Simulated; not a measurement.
The structure in question:

```
CELL_PARAMETERS angstrom
5.91888 0.00000 0.00000
0.00000 5.91888 0.00000
0.00000 0.00000 5.91888
ATOMIC_POSITIONS crystal
La 0.00000 0.00000 0.00000
S 0.50000 0.00000 0.00000
La 0.00000 0.50000 0.50000
S 0.50000 0.50000 0.50000
La 0.50000 0.00000 0.50000
S 0.00000 0.00000 0.50000
La 0.50000 0.50000 0.00000
S 0.00000 0.50000 0.00000
```

Question: Summarise the structure in words.

Answer: Formula: LaS. The lattice is face-centred cubic and the space group Fm-3m (No. 225). The structure is of the kind named rock salt (NaCl type). Atoms per cell: 8 (4 La, 4 S). Around each La lie six S in an octahedral arrangement at 2.96 Å. The coordination shell of S holds six La in an octahedral arrangement at 2.96 Å. The bonds build a three-dimensional framework.

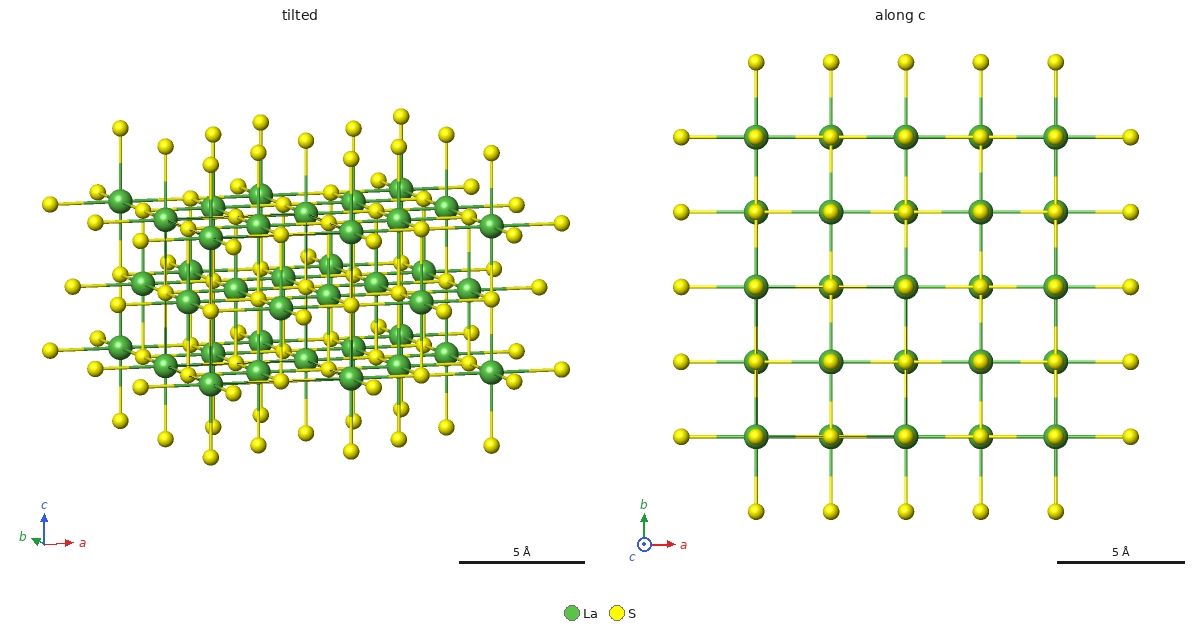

This ball-and-stick model is shown slightly off an axis and along the c axis. A 2×2×1 array of cells is drawn; the conventional unit cell has the solid edges. Some atoms of the next cells are drawn as well.

Its origin is a structure as deposited in the Crystallography Open Database. The cell was then strained or its atoms displaced on purpose. It went into a calculation with the program.

The run behind this (2 atoms in its input) took 10 s of wall time on one thread (processor not recorded). The program was a development build.
